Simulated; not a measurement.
Al₃NO₃

The calculation's input:

```
crystal:
  lattice:
    - [2.8307831652, 1.6343534224, 4.6974105828]
    - [-2.8307831652, 1.6343534224, 4.6974105828]
    - [0.0, -3.2687068449, 4.6974105828]
  atoms:
    - { symbol: Al, position: [0.866664, 0.866664, 0.866664] }
    - { symbol: Al, position: [0.133336, 0.133336, 0.133336] }
    - { symbol: Al, position: [0.5, 0.5, 0.5] }
    - { symbol: Al, position: [0.5, 0.0, 0.5] }
    - { symbol: Al, position: [0.5, 0.5, 0.0] }
    - { symbol: Al, position: [0.0, 0.5, 0.5] }
    - { symbol: "N", position: [0.263078, 0.263078, 0.263078] }
    - { symbol: "N", position: [0.736922, 0.736922, 0.736922] }
    - { symbol: O, position: [0.259454, 0.734118, 0.259454] }
    - { symbol: O, position: [0.259454, 0.259454, 0.734118] }
    - { symbol: O, position: [0.734118, 0.259454, 0.259454] }
    - { symbol: O, position: [0.740546, 0.265882, 0.740546] }
    - { symbol: O, position: [0.740546, 0.740546, 0.265882] }
    - { symbol: O, position: [0.265882, 0.740546, 0.740546] }
kpoints:
  mp_grid: { grid: [6, 6, 6] }
hamiltonian:
  xc: pbe
scf:
  occupations: { method: fermi_dirac, width: 0.02 }
relax:
  f_tol: 0.005
  cell: {}
output:
  write_density: true
  write_potential: true
  elf: true
  volumetric_format: npy
```

Below, planes, directions and counts refer to the conventional cell (a = 5.67 Å, b = 5.67 Å, c = 14.09 Å, α = 90.00°, β = 90.00°, γ = 120.00°).

The fields are those of the run's last geometry, not of the input's.

Space group R-3m; a cell that goes back to a database of computed crystals (as listed there, or changed since), not necessarily the ambient phase; started from the database structure prototype, which need not be the ambient phase.

Computed with DFT, PBE, plane waves, PAW.

### Predict the valence pseudo-density and electron localisation function between the atoms.

Al–N (1.83 Å): the density is about 0.78 e/Å³ at the midpoint; the ELF peaks at about 0.90 between the atoms, as expected for a polar covalent bond.

### Metal or insulator at this level of theory?

It is gapped, with a Kohn–Sham gap of 4.1 eV at the computed k-points, an upper bound to the gap of this method.

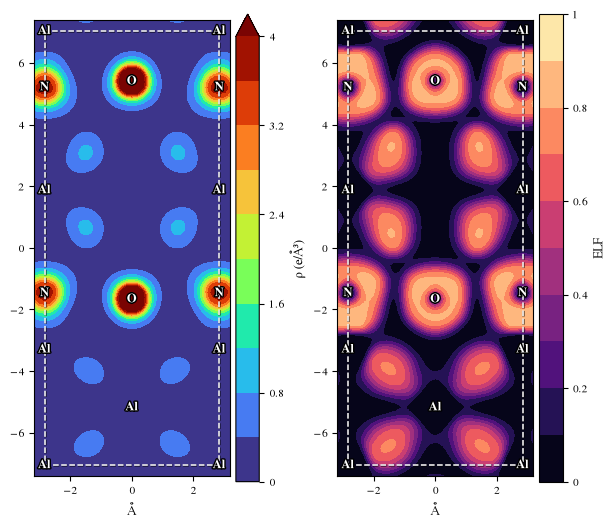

Computed valence pseudo-density and electron localisation function on the (100) plane of the conventional cell, in this order. Atoms just off the plane (Al, 0.8 Å away and O, 0.8 Å away) can leave unmarked features too.

Core electrons are frozen (PAW), and the valence fields are smoothed inside the atomic spheres.

The PBE relaxation behind this (14 atoms in its input) took 9.8 s (wall time) on one NVIDIA H100 GPU, with 2 threads of AMD EPYC 7R13 (Zen 3). The host was shared, and the program was a development build.
